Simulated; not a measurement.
One cell, run at 7 values of the plane-wave cutoff (density cutoff scaled with it).
- system: Li$_{3}$Hg (Fm-3m, 4 atoms in the cell)
- method: unnamed code, DFT PBE, scalar-relativistic, plane waves, PAW; 12×12×12 k-mesh, Gaussian smearing of 0.1 eV
ΔE is the free energy less its value at the largest setting, 600 eV.
Dashed lines or grey bands mark the tolerance: 1 meV/atom and 0.1 GPa.
The pressure holds the program's Pulay correction for the finite basis; without it, low cutoffs would be much further off.
Values: 200 eV, 250 eV, 300 eV, 350 eV, 420 eV, 500 eV and 600 eV.

How do the results converge (to 1 meV/atom and 0.1 GPa)?

The free energy is within 1 meV/atom of the largest setting's value from 420 eV on. It is off by 2800 meV/atom at 200 eV, 36 meV/atom at 300 eV and 2.2 meV/atom at 350 eV (always above it). The pressure is within 0.1 GPa of the largest setting's value from 300 eV on. It is −0.06 GPa at 200 eV, 0.05 GPa at 250 eV and −0.21 GPa at 600 eV. The smaller bases give higher energies, which fall towards the limit as the basis grows.

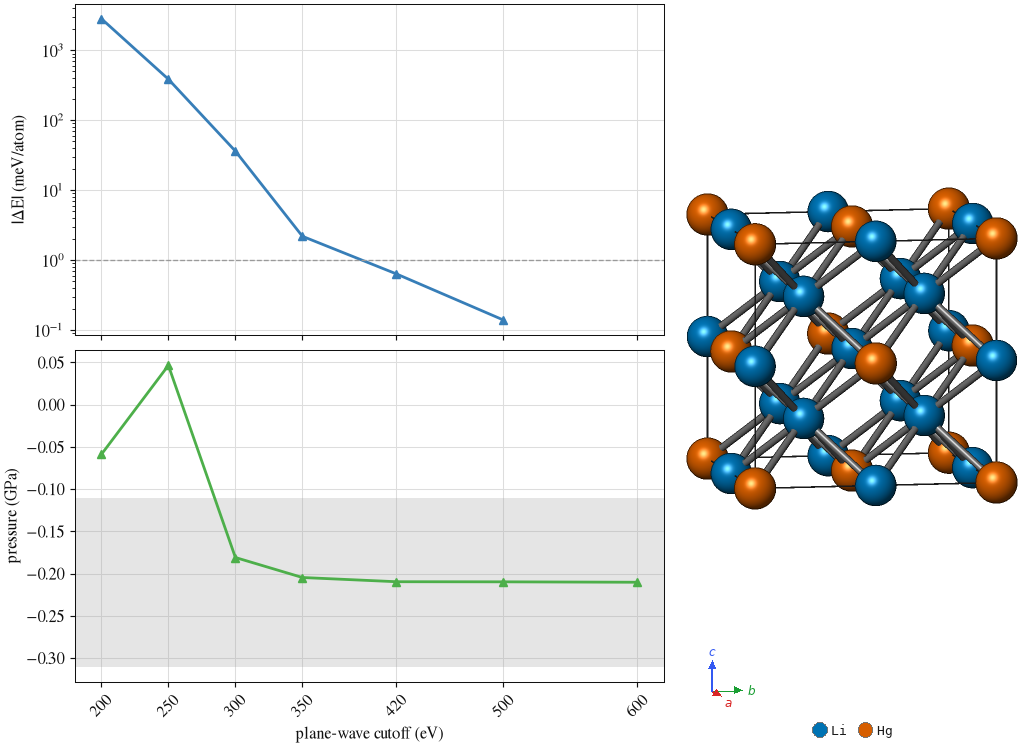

Beside the plot: the structure in its conventional cell.

Time and hardware: 7 timed runs behind this (PBE single point; inputs of 4 atoms) took 1.3 to 3.5 s of wall time each (median 1.8 s), on 2 threads (processor not recorded). The program was a development build.
